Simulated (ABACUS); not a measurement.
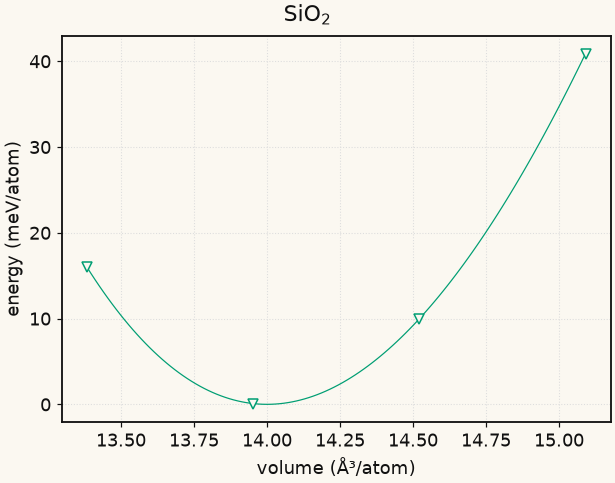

Plotted: energy against volume for SiO₂, space group P4_32_12 (No. 96).

Structure:
```yaml
crystal:
  lattice:
    - [4.97559, 0.00000, 0.00000]
    - [0.00000, 4.97559, 0.00000]
    - [0.00000, 0.00000, 6.90089]
  atoms:
    - { symbol: Si, position: [0.80325, 0.80325, 0.50000] }
    - { symbol: Si, position: [0.69675, 0.30325, 0.25000] }
    - { symbol: Si, position: [0.30325, 0.69675, 0.75000] }
    - { symbol: Si, position: [0.19675, 0.19675, 0.00000] }
    - { symbol: O, position: [0.76176, 0.11039, 0.43204] }
    - { symbol: O, position: [0.88961, 0.23824, 0.06796] }
    - { symbol: O, position: [0.11039, 0.76176, 0.56796] }
    - { symbol: O, position: [0.26176, 0.38961, 0.81796] }
    - { symbol: O, position: [0.23824, 0.88961, 0.93204] }
    - { symbol: O, position: [0.73824, 0.61039, 0.31796] }
    - { symbol: O, position: [0.38961, 0.26176, 0.18204] }
    - { symbol: O, position: [0.61039, 0.73824, 0.68204] }
```

Computed with ABACUS 3.10.1: DFT in plane waves or numerical atomic orbitals with pseudopotentials, no spin polarisation; energies at scaled volumes of the given cell, shape and fractions fixed, counted from the fit's minimum, third-order Birch-Murnaghan fit. Level: LDA.

k mesh 5×5×3; occupations Fermi–Dirac; smearing width 0.05 eV; potentials PseudoDojo NC SR 0.4.1 LDA standard; wave cutoff 1143 eV; density cutoff 4572 eV; program settings basis pw.

From this curve and the settings, what does the calculation give for the pressure at the same points?

The pressure falls from 8.58 GPa at volume 13.38 Å³/atom to −11.33 GPa at 15.09 Å³/atom, and changes sign near 14.00 Å³/atom.

| volume (Å³/atom) | pressure (GPa) |
| --- | --- |
| 13.38 | 8.58 |
| 13.95 | 0.55 |
| 14.52 | −5.99 |
| 15.09 | −11.33 |

Note: the atomic fractions, and in a volume scan the shape, are frozen while scaling, which makes layered, chain and framework solids too stiff.

Cost: 5 timed runs behind this (LDA equation of state; inputs of 12 atoms) needed 33 s to 2.8 min of wall time each (median 47 s), on 4 MPI ranks of Intel Xeon 6975P-C (Granite Rapids). Launch command: `OMP_NUM_THREADS=1 mpirun -np 4 abacus > log`. The hosts were shared with other jobs, which can slow a run.
